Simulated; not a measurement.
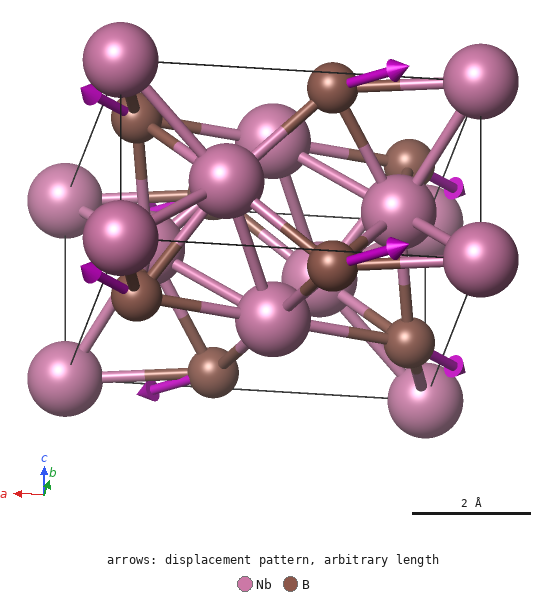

Phonons of a crystal of Nb$_{3}$B$_{2}$, space group P4/mbm (No. 127), at the zone centre. The optical levels lie at 186, 189, 194, 196 (×2), 199 (×2), 218, 231 (×2), 244, 248, 254, 280 (×2), 464, 469 (×2), 479 (×2), 481, 513 (×2), 542, 548, 595, 635 cm⁻¹. One mode is drawn. The purple arrows are the displacements of the atoms (eigenvector over the root of the mass), of arbitrary overall length and sign. Style: ball-and-stick. Shown: the cell of the calculation, from a free direction.

Theory: DFT PBE, scalar-relativistic, plane waves, PAW. Settings: plane-wave cutoff 420 eV; k-point mesh 6 × 6 × 12; occupations fermi dirac; smearing width 0.15 eV; no spin polarisation.

The frequencies depend somewhat on the k-mesh and the smearing.

**Which of these frequencies is the drawn mode's?**

The level at 542 cm⁻¹. This is the A₂g mode, optical level 17 of 20, counted from below, silent by symmetry (neither infrared- nor Raman-active). The Nb (2a) atoms stay at rest; the Nb (4h) atoms hardly move; atoms of one kind move against one another, with no net shift of their sublattice; the kinetic energy is shared as B 98 %, Nb 2 %.

The PBE phonon run behind this took 20 min of wall time on one thread of Intel Xeon 6975P-C (Granite Rapids), with a peak memory of 2 GiB. Command: `dft run input.yaml --threads 1 --pin off --max-ram 2560MiB --backend cpu --events-out ev --progress --plain --runs-dir out`. The host was shared, so the time is rough. The program was a development build.
